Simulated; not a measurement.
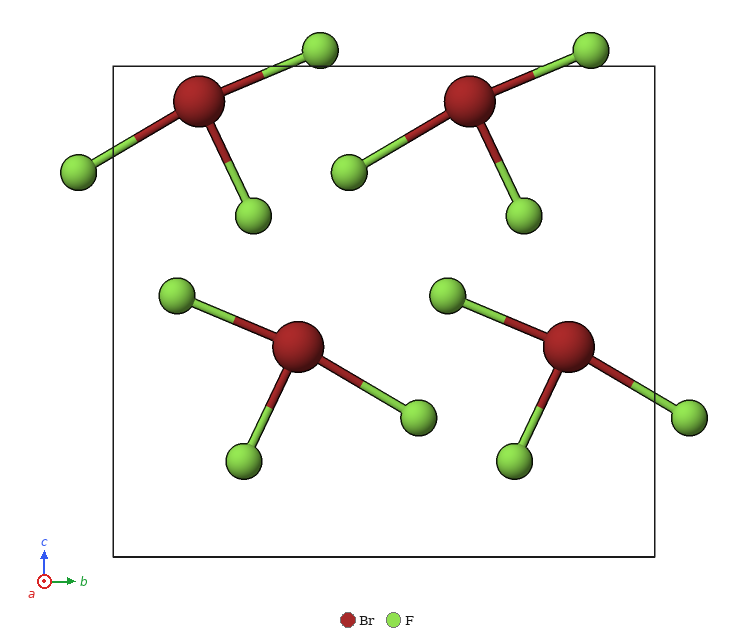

Crystal structure, ball-and-stick style, seen along the a axis. The edges of the conventional unit cell are marked. Finite groups of bonded atoms are drawn whole.

Cell parameters: a = 5.315 Å, b = 7.305 Å, c = 6.624 Å, α = 90.00°, β = 90.00°, γ = 90.00°.

The composition is BrF3.

**To which lattice type does it belong?**

Base-centred orthorhombic.

**What is F bonded to?**

Each F has one Br at about 1.7 to 1.9 Å.

**Give the coordination environment of Br.**

Each Br has three F in a distorted T-shaped arrangement at about 1.7 to 1.9 Å.

**What is the topology of the bonding, in broad terms?**

The bonds build separate BrF3 groups.

Its origin is a structure as deposited in the Crystallography Open Database. Earlier steps of the study may have refined or changed the cell and positions. A calculation with the program used it as input.

At this level of theory the cell isn't at rest (compressed, at 7 GPa and force components up to 1.6 eV/Å), so its distances can differ from those at equilibrium, the more so the softer the solid.

The PBE+D3(BJ) single point behind this (16 atoms in its input) took 3.6 s of wall time on 4 threads of Arm Neoverse N1, with a peak memory of 0.58 GiB. The command was `dft run input.yaml --threads 4 --pin off --max-ram 5120MiB --backend cpu --events-out ev --progress --plain --runs-dir out`. The host was shared with other jobs. The program was a development build.
